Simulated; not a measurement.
# Run report: ThCN, density-of-states calculation (part 1 of 2)

The run: density-of-states calculation of ThCN (C2/m, 6 atoms in the cell). Method and program: DFT PBE+U by linear response, scalar-relativistic, plane waves, PAW, no spin polarisation.

The structure derives from a Materials Project entry. It belongs to a series of runs on one base structure; here: U by linear-response. Figures and captions count atoms from 1; the log counts them from 0 in places.

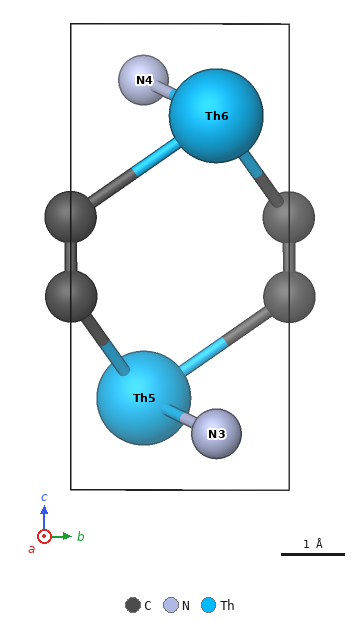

The input geometry (ball-and-stick view of the reduced cell, along the a axis; atoms are numbered from 1 in the order of the input). Near neighbours in the crystal (not all of them lie inside the picture): C has 1 C at 1.26 Å and 3 Th at 2.82 Å; N has 4 Th at 2.36 to 2.38 Å; Th has 3 C at 2.82 Å and 4 N at 2.36 to 2.38 Å.

Input file:
```yaml
crystal:
  lattice:
    - [3.4676777202, -2.0027175948, 0.1162690787]
    - [3.4676777202, 2.0027175948, 0.1162690787]
    - [-0.2615797849, 0.0, 7.4092034845]
  atoms:
    - { symbol: C, position: [0.5007716972, 0.5007716972, 0.4149567977] }
    - { symbol: C, position: [0.4992283028, 0.4992283028, 0.5850432023] }
    - { symbol: "N", position: [0.1664063736, 0.1664063736, 0.8792583536] }
    - { symbol: "N", position: [0.8335936264, 0.8335936264, 0.1207416464] }
    - { symbol: Th, position: [0.8330146997, 0.8330146997, 0.8029463362] }
    - { symbol: Th, position: [0.1669853003, 0.1669853003, 0.1970536638] }
basis:
  ecutwfc: 420
  ecutrho_ratio: 4
kpoints:
  mp_grid: { grid: [6, 6, 4] }
hamiltonian:
  xc: pbe
  hubbard:
    sites: [{ species: Th, l: f, u_eff: linear-response }]
    lr: { qmesh: [3, 3, 2] }
scf:
  occupations: { method: gaussian, width: 0.05 }
output:
  forces: true
  stress: true
  eigenvalues: true
  populations: true
  hubbard: { sites: [{ species: Th, l: f }] }
  dos: { projected: true, de: 0.02 }
  write_density: true
  write_potential: true
  elf: true
  volumetric_format: npy
```

Launch command:
```bash
dft run input.yaml --threads 8 --pin off --max-ram 12288MiB --backend cpu --events-out ev --progress --plain --runs-dir out
```

Log:
```
Warning: output.stress: scf.convergence.dr2_threshold = 1e-7 eV (the SCF's general default) is looser than the 6e-10 eV advised for a printed stress (1e-10 eV for each atom of the cell: 6). What an SCF threshold leaves in a stress goes as its square root, and in the free energy as the threshold itself, and one threshold admits the most on a small cell: of the crystals measured, under no hybrid functional and no lock of the moments, on runs that ended without the residual-converged pass, on stresses that held no estimate of that error, the worst erred by over 100 MPa in a component at 1e-7 eV an atom and by under 5 at 1e-10. Set scf.convergence.dr2_threshold to 6e-10 eV or tighter. The threshold is an SCF's pass mark: one that does not reach it within its budget of iterations ends unconverged, or closes short of it on a stop that the run arms, and scf.convergence.dr2_threshold's page says what that costs each kind of run
C: projections on atomic orbitals take those of the free atom [He] 2s2 2p2, of charge +0.00 (hamiltonian.pseudopotentials.projection_atoms); the dataset's partial waves leave at most 3.7e-9 of an orbital's norm unspanned inside its sphere
N: projections on atomic orbitals take those of the free atom [He] 2s2 2p3, of charge +0.00 (hamiltonian.pseudopotentials.projection_atoms); the dataset's partial waves leave at most 9.3e-9 of an orbital's norm unspanned inside its sphere
Th: projections on atomic orbitals take those of the free atom [Xe 4f14 5d10] 5f0 6s2 6p6 6d2 7s2, of charge +0.00 (hamiltonian.pseudopotentials.projection_atoms); the dataset's partial waves leave at most 9.8e-5 of an orbital's norm unspanned inside its sphere
Engine: dft, aarch64-unknown-linux-gnu
Pseudopotentials: kind: paw
Pseudopotential: C, paw, valence charge 4, recommended cutoff 420 eV (normal), C.paw
Pseudopotential: N, paw, valence charge 5, recommended cutoff 420 eV (normal), N.paw
Pseudopotential: Th, paw, valence charge 12, recommended cutoff 420 eV (normal), Th.paw
Functional definition: PBE
  parameter kappa = 0.804
  parameter beta = 0.06672455060314922
  exchange = pbe_x(kappa = kappa, mu = beta*pi^2/3)
  correlation = pbe_c(beta = beta)
davidson cushion auto → on  (block headroom 6 < Hubbard manifold empty extent 14; pin scf.eigensolver.cushion to override)
LR-U cycle 1: input U_eff = [0.000, 0.000] eV
Crystal: 6 atoms, lattice volume = 103.032 Å³
Basis set: ecut = 420 eV, 2041 PW (Γ), exchange–correlation on 54×54×100 points (8 copies of the dense FFT grid, shifted against one another)
Bands: 27, of which v1, the nominal top of the filled ones, is band 21 counted from 1 (20 counted from 0)
Symmetry: 4 space group operations
Space group: C2/m (ITA 12), of the structure as read, at distance tolerance 4.7e-5 Å
k-points: 47 of 144
Non-local potential: C, projectors of the file, l = 0: 2, l = 1: 2, l = 2: 1
Non-local potential: N, projectors of the file, l = 0: 2, l = 1: 2, l = 2: 1
Non-local potential: Th, projectors of the file, l = 0: 3, l = 1: 2, l = 2: 2, l = 3: 3
PAW form: soft (Blöchl's): semilocal exchange-correlation on the pseudo side does not see the compensation charge
PAW one-centre angular grid: C, 110 points (default); XC on 64 Gauss nodes
PAW one-centre angular grid: N, 110 points (default); XC on 64 Gauss nodes
PAW one-centre angular grid: Th, 590 points (default); XC on 64 Gauss nodes
Initial density: superposition of atomic densities (chi_scale 0.1, normalization cell, long waves of neutral atoms under a Hubbard term (reshape's long-wave potential 0.02 eV rms, cloud 2.82 Å wide))
Initial wavefunctions: pseudopotential atomic-orbital guess
Functional: x = pbe(κ = 0.804, μ = 0.2195149727645171), c = pbe(β = 0.06672455060314922)
iter 1 solved again at ethr=2.53e-2 eV; its pass at ethr=1.00e-1 eV (dr2=1.06e1 eV) is discarded
SCF iter   1: F=—  HF=-27745.487539 eV  |F-HF|=—  |Δ(HF+E_count)|=         —  Δρ=8.49e-2  dr2=1.06e1  ethr=2.53e-2  ⟨swp⟩=2.0  Hψ=7387  notcnv=0
preconditioner: auto → Resta (q_TF=auto, 2.349 Å⁻¹)  ε∞=4.5  [insulator: Δε(μ)=3.133 eV  Ē_g=12.044 eV  σ=0.050 eV  W_gap=1.00  n_scr=22 (ndim 8)  ℏωp=22.6 eV  f_vac=0.000  D(μ)=0.00/eV (n_scr^D=0)  ε∞_Penn≈4.5]
SCF iter   2: F=—  HF=-27743.102814 eV  |F-HF|=—  |Δ(HF+E_count)|=    2.38e0  Δρ=4.23e-2  dr2=1.49e0  ethr=2.53e-2  ⟨swp⟩=3.0  Hψ=3297  notcnv=0
SCF iter   3: F=—  HF=-27742.883205 eV  |F-HF|=—  |Δ(HF+E_count)|=   2.20e-1  Δρ=1.69e-2  dr2=4.25e-1  ethr=3.56e-3  ⟨swp⟩=5.6  Hψ=3970  notcnv=0  defer=6
iter 4 solved again at ethr=9.60e-5 eV; its pass at ethr=1.01e-3 eV (dr2=4.03e-2 eV) is discarded
SCF iter   4: F=—  HF=-27742.814041 eV  |F-HF|=—  |Δ(HF+E_count)|=   6.92e-2  Δρ=4.73e-3  dr2=4.09e-2  ethr=9.60e-5  ⟨swp⟩=5.9  Hψ=7367  notcnv=0  defer=82
SCF iter   5: F=—  HF=-27742.815381 eV  |F-HF|=—  |Δ(HF+E_count)|=   1.34e-3  Δρ=1.80e-3  dr2=4.69e-3  ethr=9.60e-5  ⟨swp⟩=3.7  Hψ=3065  notcnv=0  defer=13
SCF iter   6: F=—  HF=-27742.819037 eV  |F-HF|=—  |Δ(HF+E_count)|=   3.66e-3  Δρ=8.10e-4  dr2=8.29e-4  ethr=1.12e-5  ⟨swp⟩=4.7  Hψ=3976  notcnv=0  defer=13
SCF iter   7: F=—  HF=-27742.819209 eV  |F-HF|=—  |Δ(HF+E_count)|=   1.72e-4  Δρ=2.01e-4  dr2=5.31e-5  ethr=1.97e-6  ⟨swp⟩=4.6  Hψ=3597  notcnv=0  defer=6
SCF iter   8: F=—  HF=-27742.819224 eV  |F-HF|=—  |Δ(HF+E_count)|=   1.52e-5  Δρ=9.22e-5  dr2=1.14e-5  ethr=1.26e-7  ⟨swp⟩=4.1  Hψ=3365  notcnv=0  defer=5
SCF iter   9: F=—  HF=-27742.819224 eV  |F-HF|=—  |Δ(HF+E_count)|=   1.54e-7  Δρ=1.32e-5  dr2=3.24e-7  ethr=2.71e-8  ⟨swp⟩=4.3  Hψ=3322  notcnv=0  defer=2
SCF iter  10: F=—  HF=-27742.819224 eV  |F-HF|=—  |Δ(HF+E_count)|=   2.01e-7  Δρ=8.47e-6  dr2=9.55e-8  ethr=7.71e-10  ⟨swp⟩=5.0  Hψ=4572  notcnv=0
SCF iter  11: F=—  HF=-27742.819224 eV  |F-HF|=—  |Δ(HF+E_count)|=   1.81e-8  Δρ=3.30e-6  dr2=1.51e-8  ethr=2.27e-10  ⟨swp⟩=3.3  Hψ=2843  notcnv=0
SCF iter  12: F=—  HF=-27742.819224 eV  |F-HF|=—  |Δ(HF+E_count)|=   1.62e-9  Δρ=1.20e-6  dr2=2.20e-9  ethr=3.59e-11  ⟨swp⟩=5.0  Hψ=3587  notcnv=0
SCF iter  13: F=—  HF=-27742.819224 eV  |F-HF|=—  |Δ(HF+E_count)|=  3.67e-10  Δρ=4.60e-7  dr2=3.29e-10  ethr=5.23e-12  ⟨swp⟩=4.0  Hψ=3073  notcnv=0
SCF iter  14: F=—  HF=-27742.819224 eV  |F-HF|=—  |Δ(HF+E_count)|=  1.82e-11  Δρ=1.54e-7  dr2=3.86e-11  ethr=1.00e-12  ⟨swp⟩=4.7  Hψ=3632  notcnv=0
SCF iter  15: F=-27742.819224 eV  HF=-27742.819224 eV  |F-HF|=0.00e0  |Δ(HF+E_count)|=  1.82e-11  Δρ=8.17e-8  dr2=8.92e-12  ethr=1.00e-12  ⟨swp⟩=2.0  Hψ=2539  notcnv=0
SCF 1 converged in 15 iterations: F = -27742.819224 eV  dr2 = 8.92e-12
  greatest PAW one-centre occupation: 0.979 electrons in one spin orbital (limit 2), on the Th atom at site 5 (counted from 0), in its partial waves of l = 0
LR-U reference ψ shed before the perturbed-orbit SCFs — 0.04 GiB of wavefunction and exchange-operator storage released
NSCF: frozen V_eff on 47 k-points
NSCF: frozen V_eff on 288 k-points
DFPT response loops at q = (0, 0.3333333333333333, 0) (fractional): preconditioner auto → Resta (q_TF=auto, 2.349 Å⁻¹)  ε∞=5.5 (no band partly filled); β = 1.00, the filter's whole step (`scf.mixing.beta` (0.50) is not read by the response loops at its default; to damp them type it under 1.00, their step now; it binds the ground state too); Broyden in place of MSR1
NSCF: frozen V_eff on 288 k-points
DFPT response loops at q = (0, 0.3333333333333333, -0.5) (fractional): mixed as the last ones told, above
NSCF: frozen V_eff on 168 k-points
DFPT response loops at q = (0.3333333333333333, 0.3333333333333333, 0) (fractional): mixed as the last ones told, above
NSCF: frozen V_eff on 168 k-points
DFPT response loops at q = (0.3333333333333333, 0.3333333333333333, -0.5) (fractional): mixed as the last ones told, above
NSCF: frozen V_eff on 156 k-points
DFPT response loops at q = (0.3333333333333333, -0.33333333333333337, 0) (fractional): mixed as the last ones told, above
NSCF: frozen V_eff on 156 k-points
DFPT response loops at q = (0.3333333333333333, -0.33333333333333337, -0.5) (fractional): mixed as the last ones told, above
NSCF: frozen V_eff on 47 k-points
DFPT response loops at q = (0, 0, 0) (fractional): mixed as the last ones told, above
NSCF: frozen V_eff on 94 k-points
DFPT response loops at q = (0, 0, -0.5) (fractional): mixed as the last ones told, above
LR-U cycle 1: largest |computed − input| of the U and V asked for = 2.5346 eV
LR-U result after 1 cycle(s), on the 3×3×2 q mesh at shift [0, 0, 0]:
  orbit [4, 5]: n₀ = 0.6766, χ₀ = -0.2080 eV⁻¹, χ = -0.1360 eV⁻¹, U = 2.535 eV (written back: yes)
  q = [0.0000, 0.0000, 0.0000], weight 0.0556: sites [4] shifted on 47 pairs of k-points with 27 bands, 7 passes, the loops' stops and last bands leave some 4.2e-5 eV⁻¹ in χ
  q = [0.0000, 0.0000, -0.5000], weight 0.0556: sites [4] shifted on 47 pairs of k-points with 27 bands, 7 passes, the loops' stops and last bands leave some 4.3e-5 eV⁻¹ in χ
  q = [0.0000, 0.3333, 0.0000], weight 0.2222: sites [4] shifted on 144 pairs of k-points with 27 bands, 5 passes, the loops' stops and last bands leave some 8.8e-5 eV⁻¹ in χ
  q = [0.0000, 0.3333, -0.5000], weight 0.2222: sites [4] shifted on 144 pairs of k-points with 27 bands, 7 passes, the loops' stops and last bands leave some 4.6e-5 eV⁻¹ in χ
  q = [0.3333, 0.3333, 0.0000], weight 0.1111: sites [4] shifted on 84 pairs of k-points with 27 bands, 5 passes, the loops' stops and last bands leave some 8.8e-5 eV⁻¹ in χ
  q = [0.3333, 0.3333, -0.5000], weight 0.1111: sites [4] shifted on 84 pairs of k-points with 27 bands, 7 passes, the loops' stops and last bands leave some 4.5e-5 eV⁻¹ in χ
  q = [0.3333, -0.3333, 0.0000], weight 0.1111: sites [4] shifted on 78 pairs of k-points with 27 bands, 6 passes, the loops' stops and last bands leave some 4.7e-5 eV⁻¹ in χ
  q = [0.3333, -0.3333, -0.5000], weight 0.1111: sites [4] shifted on 78 pairs of k-points with 27 bands, 6 passes, the loops' stops and last bands leave some 4.8e-5 eV⁻¹ in χ
```

The run behind this (6 atoms in its input) needed 61 s of wall time on 8 threads of Arm Neoverse V2. The host was shared with other jobs. The program was a development build.
